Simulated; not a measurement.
# TiAl2: a changed input and its effect

System: TiAl2 (Cmmm, 6 atoms in the cell).
Method of the first run: DFT PBEsol, scalar-relativistic, plane waves, PAW, no spin polarisation.

The structure derives from an entry of the Crystallography Open Database. Text and figures count atoms from 1; the logs count them from 0 in places.

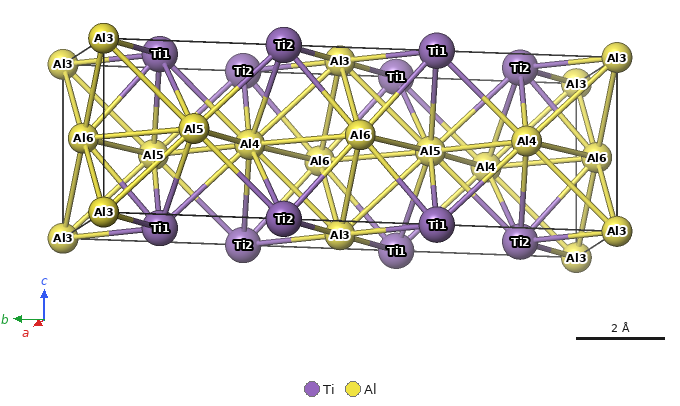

The structure (ball-and-stick view of the cell 2 times as large as that of the calculation, set on its symmetry axes, seen at an oblique angle; atoms are numbered from 1 in the order of the input). An atom can appear more than once, as a periodic image.

### The input, the first run
```yaml
crystal:
  lattice:
    - [1.97955, -6.0472, 0.0]
    - [1.97955, 6.0472, 0.0]
    - [0.0, 0.0, 4.0315]
  atoms:
    - { symbol: Ti, position: [0.649, 0.351, 0.0] }
    - { symbol: Ti, position: [0.351, 0.649, 0.0] }
    - { symbol: Al, position: [0.0, 0.0, 0.0] }
    - { symbol: Al, position: [0.824, 0.176, 0.5] }
    - { symbol: Al, position: [0.176, 0.824, 0.5] }
    - { symbol: Al, position: [0.5, 0.5, 0.5] }
basis:
  ecutwfc: 420
kpoints:
  mp_grid: { grid: [10, 10, 10] }
hamiltonian:
  xc: pbesol
scf:
  occupations: { method: gaussian, width: 0.1 }
output:
  forces: true
  stress: true
  eigenvalues: true
  write_density: true
  write_potential: true
  elf: true
  volumetric_format: npy
```

Command:
```bash
dft run input.yaml --threads 1 --pin off --max-ram 2560MiB --backend cpu --events-out ev --progress --plain --runs-dir out
```

Hardware: 1 thread of Arm Neoverse V1, 24 GiB of memory available, shared host.

### Output, shortened to warnings, some set-up lines, iterations and results (the first run)
```
Basis set: ecut = 420 eV, 1899 PW (Γ), exchange–correlation on 90×90×54 points (8 copies of the dense FFT grid, shifted against one another)
Symmetry: 8 space group operations
k-points: 186 of 1000
Initial density: superposition of atomic densities (neutral atoms: chi_scale 0, normalization atom), corrected by the library's trained network
[...]
SCF iter   1: F=—  HF=-7048.484661 eV  |F-HF|=—  |Δ(HF+E_count)|=         —  Δρ=4.40e-3  dr2=1.26e-2  ethr=1.77e-3  ⟨swp⟩=6.1  Hψ=22591  notcnv=0
SCF iter   2: F=—  HF=-7048.481652 eV  |F-HF|=—  |Δ(HF+E_count)|=   3.01e-3  Δρ=1.93e-3  dr2=3.13e-3  ethr=3.51e-5  ⟨swp⟩=2.8  Hψ=9140  notcnv=0  defer=67
SCF iter   3: F=—  HF=-7048.481092 eV  |F-HF|=—  |Δ(HF+E_count)|=   5.59e-4  Δρ=5.30e-4  dr2=4.33e-4  ethr=8.70e-6  ⟨swp⟩=2.7  Hψ=6698  notcnv=0  defer=67
SCF iter   4: F=—  HF=-7048.481016 eV  |F-HF|=—  |Δ(HF+E_count)|=   7.65e-5  Δρ=5.34e-5  dr2=4.56e-6  ethr=1.20e-6  ⟨swp⟩=2.0  Hψ=5769  notcnv=0  defer=67
SCF iter   5: F=—  HF=-7048.481147 eV  |F-HF|=—  |Δ(HF+E_count)|=   1.31e-4  Δρ=1.77e-5  dr2=2.84e-7  ethr=1.27e-8  ⟨swp⟩=2.0  Hψ=6048  notcnv=0  defer=67
SCF iter   6: F=-7048.481147 eV  HF=-7048.481147 eV  |F-HF|=8.16e-9  |Δ(HF+E_count)|=   4.08e-8  Δρ=3.49e-6  dr2=1.34e-8  ethr=2.78e-10  ⟨swp⟩=10.9  Hψ=26814  notcnv=0
SCF 1 converged in 6 iterations: F = -7048.481147 eV  dr2 = 1.34e-8
SCF converged after 6 iterations
Free energy (F): -7048.481147 eV
Harris-Foulkes:  -7048.481147 eV  (|F-HF|=8.16e-9)
Internal energy: -7048.469235 eV  (E = F + TS)
E sigma→0 (E₀):  -7048.475191 eV
Entropy (-TS):   -0.011912 eV (-1.985 meV/atom)
Fermi energy:    10.003979 eV
--- Per-component energies (eV) ---
  E_band       = -326.863720
  E_kinetic    = 639.186062
  E_local      = -2325.725582  (includes V_loc(G=0)·N_el)
  E_nonlocal   = 62.386021
  E_hartree    = 1008.118922
  E_xc         = -352.489589
  E_vxc        = -361.541194  (∫ρ·V_xc dr)
  E_paw        = -3865.554667  (= ΣΔE_a)
  E_vpaw       = -357.404837  (= ΣTr[D̂ρ^β])
  E_aug_tail   = 0.000225  (compensation charges beyond the density's cutoff)
  E_ewald      = -2214.745952
  E_core_change = 0.355325  (= ΣΔE_core)
  E_smearing   = -0.011912  (= −TS)
  E_closure    = -0.000000  (closes the sum)
  Σ components = -7048.481147   (vs F -7048.481147, Δ=0.00e0)
--- Forces (eV/Å), atoms counted from 1 ---
  atom   1  Ti    -0.00000000    -0.85905722     0.00000000
  atom   2  Ti     0.00000000     0.85905722     0.00000000
  atom   3  Al    -0.00000000     0.00000000     0.00000000
  atom   4  Al     0.00000000    -0.19228847     0.00000000
  atom   5  Al    -0.00000000     0.19228847     0.00000000
  atom   6  Al    -0.00000000    -0.00000000     0.00000000
  max |Σ_I F_I| component: 3.47e-18 eV/Å
--- Stress (GPa, compression-positive) ---
       -2.939976      -0.000000       0.000000
       -0.000000      -1.113474      -0.000000
        0.000000      -0.000000      -4.364418
  P = ⅓ Tr σ = -2.8060 GPa (-28.060 kbar)
```

For the second run the input was changed thus:
```diff
-  ecutwfc: 420
+  ecutwfc: 500
-  xc: pbesol
+  xc: r2scan
+  populations: true
```

How does the second run compare with the first run?

The total energies belong to different methods, so their difference says nothing on which is more stable or more accurate. The pressure goes from −2.81 to −1.82 GPa. The largest force goes from 0.859 to 0.968 eV/Å. The functional changes from PBEsol to r2SCAN. The SCF takes 7 iterations against 6. The plane waves at Γ go from 1899 to 2467. On the same kind of shared host the second run took about 2 times as long.

### Output, shortened to warnings, some set-up lines, iterations and results (the second run)
```
Basis set: ecut = 500 eV, 2467 PW (Γ), exchange–correlation on 192×192×120 points (64 copies of the dense FFT grid, shifted against one another)
Symmetry: 8 space group operations
k-points: 186 of 1000
Initial density: superposition of atomic densities (neutral atoms: chi_scale 0, normalization atom), corrected by the library's trained network
[...]
SCF iter   1: F=—  HF=-7173.041215 eV  |F-HF|=—  |Δ(HF+E_count)|=         —  Δρ=1.17e-2  dr2=1.48e-1  dr2_τ=4.40e-2  ethr=1.77e-3  ⟨swp⟩=6.2  Hψ=22862  notcnv=0
SCF iter   2: F=—  HF=-7173.111306 eV  |F-HF|=—  |Δ(HF+E_count)|=   7.01e-2  Δρ=3.83e-3  dr2=1.80e-2  dr2_τ=3.27e-3  ethr=4.11e-4  ⟨swp⟩=2.2  Hψ=9862  notcnv=0  defer=215
SCF iter   3: F=—  HF=-7173.110944 eV  |F-HF|=—  |Δ(HF+E_count)|=   3.62e-4  Δρ=2.19e-3  dr2=4.93e-3  dr2_τ=1.25e-4  ethr=5.01e-5  ⟨swp⟩=2.1  Hψ=5972  notcnv=0  defer=215
SCF iter   4: F=—  HF=-7173.111024 eV  |F-HF|=—  |Δ(HF+E_count)|=   7.96e-5  Δρ=2.67e-4  dr2=7.30e-5  dr2_τ=3.32e-6  ethr=1.37e-5  ⟨swp⟩=2.0  Hψ=6012  notcnv=0  defer=215
SCF iter   5: F=—  HF=-7173.111017 eV  |F-HF|=—  |Δ(HF+E_count)|=   6.17e-6  Δρ=6.54e-5  dr2=5.32e-6  dr2_τ=3.02e-7  ethr=2.03e-7  ⟨swp⟩=2.4  Hψ=6929  notcnv=0  defer=215
SCF iter   6: F=—  HF=-7173.111018 eV  |F-HF|=—  |Δ(HF+E_count)|=   9.43e-7  Δρ=1.65e-5  dr2=2.68e-7  dr2_τ=9.70e-9  ethr=1.48e-8  ⟨swp⟩=2.0  Hψ=6104  notcnv=0  defer=215
SCF iter   7: F=-7173.111019 eV  HF=-7173.111019 eV  |F-HF|=7.75e-8  |Δ(HF+E_count)|=   4.76e-7  Δρ=6.88e-6  dr2=6.03e-8  dr2_τ=9.16e-10  ethr=2.78e-10  ⟨swp⟩=12.3  Hψ=28582  …
SCF 1 converged in 7 iterations: F = -7173.111019 eV  dr2 = 6.03e-8
SCF converged after 7 iterations
Free energy (F): -7173.111019 eV
Harris-Foulkes:  -7173.111019 eV  (|F-HF|=7.75e-8)
Internal energy: -7173.100219 eV  (E = F + TS)
E sigma→0 (E₀):  -7173.105619 eV
Entropy (-TS):   -0.010800 eV (-1.800 meV/atom)
Fermi energy:    10.108395 eV
--- Per-component energies (eV) ---
  E_band       = -356.293378
  E_kinetic    = 640.507526
  E_local      = -2316.169450  (includes V_loc(G=0)·N_el)
  E_nonlocal   = 55.686451
  E_hartree    = 1004.397075
  E_xc         = -334.377919
  E_vxc        = -392.078345  (∫ρ·V_xc dr)
  E_paw        = -4007.650776  (= ΣΔE_a)
  E_vpaw       = -376.014986  (= ΣTr[D̂ρ^β])
  E_aug_tail   = 0.000173  (compensation charges beyond the density's cutoff)
  E_vtau       = 22.987004  (kinetic-family band-sum trace: ∫τ·v_τ [+ j·A + Jᵃ·Aᵃ] dr)
  E_ewald      = -2214.745952
  E_core_change = -0.747346  (= ΣΔE_core)
  E_smearing   = -0.010800  (= −TS)
  E_closure    = -0.000000  (closes the sum)
  Σ components = -7173.111019   (vs F -7173.111019, Δ=0.00e0)
--- Forces (eV/Å), atoms counted from 1 ---
  atom   1  Ti    -0.00000000    -0.96800731     0.00000000
  atom   2  Ti     0.00000000     0.96800731     0.00000000
  atom   3  Al    -0.00000000     0.00000000     0.00000000
  atom   4  Al     0.00000000    -0.23519107     0.00000000
  atom   5  Al    -0.00000000     0.23519107     0.00000000
  atom   6  Al    -0.00000000    -0.00000000     0.00000000
  max |Σ_I F_I| component: 1.39e-16 eV/Å
--- Stress (GPa, compression-positive) ---
       -2.017017      -0.000000       0.000000
       -0.000000      -0.196430      -0.000000
        0.000000      -0.000000      -3.248669
  P = ⅓ Tr σ = -1.8207 GPa (-18.207 kbar)
--- Löwdin populations: 6 sites ---
  site symbol       q [e]
     0     Ti     11.4545
     1     Ti     11.4545
     2     Al      3.1654
     3     Al      3.2522
     4     Al      3.2522
     5     Al      3.1747
  spilling = 0.006848 (of n_electrons = 36.000000)
```

### The two runs side by side

| quantity | the first run | the second run |
| --- | --- | --- |
| outcome | converged | converged |
| free energy per atom (eV) | −1174.7469 | −1195.5185 |
| energy per atom, smearing taken to zero (eV) | −1174.7459 | −1195.5176 |
| gap on the mesh (eV) | 0.00 | 0.00 |
| pressure (GPa) | −2.81 | −1.82 |
| largest force (eV/Å) | 0.859 | 0.968 |
| SCF iterations | 6 | 7 |
| irreducible k-points | 186 | 186 |
| plane waves at Γ | 1899 | 2467 |
| wall time (shared host) | 37 s | 72 s |
